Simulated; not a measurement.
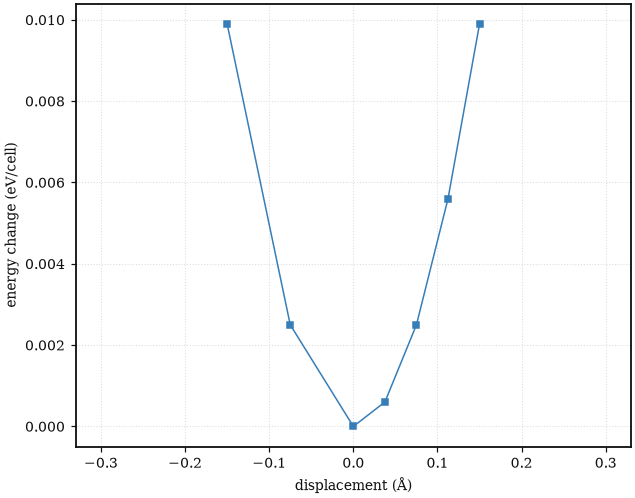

The picture above shows the energy change against displacement for CsBr, space group Pm-3m (No. 221).

The given structure:
```xyz
2
Lattice="4.2860 0.0000 0.0000 0.0000 4.2860 0.0000 0.0000 0.0000 4.2860" Properties=species:S:1:pos:R:3 pbc="T T T"
Cs    0.0000    0.0000    0.0000
Br    2.1430    2.1430    2.1430
```

Method: all atoms of one element of a crystal moved along a line, all else fixed, by plane-wave density functional theory with PAW datasets, free energies less that of the undisturbed cell; scalar-relativistic. Level: PBE, no spin polarisation.

- wave cutoff: 420 eV
- k mesh: 6×6×6
- occupations: Gaussian
- smearing width: 0.05 eV
- k shift: (0, 0, 0) (mesh steps)
- start: as given
- moved element: Br
- direction: (1, 0, 0) (Cartesian unit vector)

The points at displacement −0.225, −0.075, 0.15 and 0.3 follow from computed ones by symmetry.

The points at displacement −0.3000 Å, −0.2250 Å, 0.1875 Å, 0.2250 Å, 0.2625 Å and 0.3000 Å are left out of the plot. What values does the calculation give there?

```json
{"displacement (Å)": "-0.3000", "energy change (eV/cell)": "0.0401"}
{"displacement (Å)": "-0.2250", "energy change (eV/cell)": "0.0224"}
{"displacement (Å)": "0.1875", "energy change (eV/cell)": "0.0155"}
{"displacement (Å)": "0.2250", "energy change (eV/cell)": "0.0224"}
{"displacement (Å)": "0.2625", "energy change (eV/cell)": "0.0306"}
{"displacement (Å)": "0.3000", "energy change (eV/cell)": "0.0401"}
```

Note: reference crystal is not relaxed.

Run times: 9 of the runs behind this (PBE single point; inputs of 2 atoms) took 2 to 4.8 s of wall time each (median 4.7 s), on one thread of Arm Neoverse V1. Launch command: `dft run input.yaml --threads 1 --pin off --max-ram 2560MiB --backend cpu --events-out ev --progress --plain --runs-dir out`. The hosts were shared with other jobs. The program was a development build.
